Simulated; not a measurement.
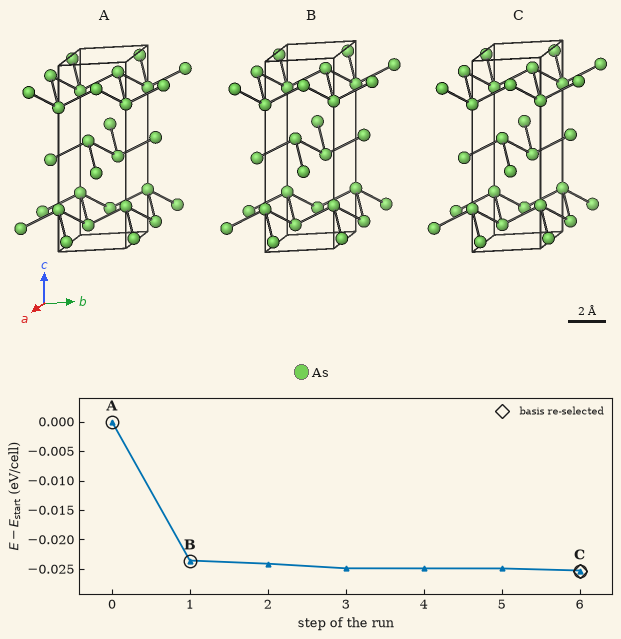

Frames of a relaxation of a crystal of As (set up in R-3m), marked on the history of the run. The picture is a ball-and-stick view of the conventional cell (3 times the calculation's cell), seen slightly off an axis. Lengths and directions refer to the drawn axes.

The run lets cell and atoms move.

Theory: Kohn-Sham DFT of a periodic cell, PBE, built-in PAW.

Input
```yaml
crystal:
  lattice:
    - [1.8807968987, 1.0858785957, 3.5140619945]
    - [-1.8807968987, 1.0858785957, 3.5140619945]
    - [0.0, -2.1717571915, 3.5140619945]
  atoms:
    - { symbol: As, position: [0.226, 0.226, 0.226] }
    - { symbol: As, position: [0.774, 0.774, 0.774] }
hamiltonian:
  xc: pbe
  pseudopotentials: { kind: paw }
kpoints:
  mp_grid: { grid: [9, 9, 9] }
scf:
  occupations: { method: fermi_dirac, width: 0.05 }
output:
  forces: true
  stress: true
  eigenvalues: true
relax:
  f_tol: 0.01
  max_steps: 40
  cell: { stress_tol: 0.05 }
```

Run as
```bash
dft run input.yaml --threads 2 --pin off --max-ram 5632MiB --backend cpu --events-out ev --progress --plain --runs-dir out
```

Q: What happens along the run?

A: No atom moves by more than 0.005 Å relative to the cell. Cell: a = b 3.762 → 3.808 Å (+1.2 %), c 10.542 → 10.814 Å (+2.6 %). Volume +5.1 %. Near-neighbour distances that change, for instance: As–As 2.506 → 2.549 Å. The space group stays R-3m (No. 166). The energy falls by 25.3 meV per cell of the calculation in 5 accepted moves (6 points after the start). The largest force component goes from 0.43 to 0.00083 eV/Å. The pressure goes from 3.71 to 0.01 GPa. At 1 point the geometry stayed and the basis and grid were re-selected for the new cell (energy shift of 0.3 meV per cell of the calculation at most each time). Energy changes below include the shifts from bases selected anew. From step 0 to 1: volume +6.0 %, energy −23.6 meV per cell of the calculation. From step 1 to 6: volume −0.8 %, energy −1.7 meV per cell of the calculation.

```
step  E − E(0), meV/atom  largest force component, eV/Å  pressure, GPa  volume, Å³/atom                      note
   0                0.00                         0.4286           3.71           21.530                          
   1              -11.79                         0.0071          -0.66           22.822                          
   2              -12.05                         0.1055          -0.01           22.494                          
   3              -12.45                         0.0039          -0.01           22.585                          
   4              -12.45                         0.0005           0.01           22.596                          
   5              -12.46                         0.0010           0.01           22.628                          
   6              -12.63                         0.0008           0.01           22.628  same geometry, new basis
```

Run time: the PBE cell relaxation behind this (2 atoms in its input) took 15 s of wall time on 2 threads of Arm Neoverse V1, with a peak memory of 0.39 GiB. The host was shared with other jobs. The program was a development build.
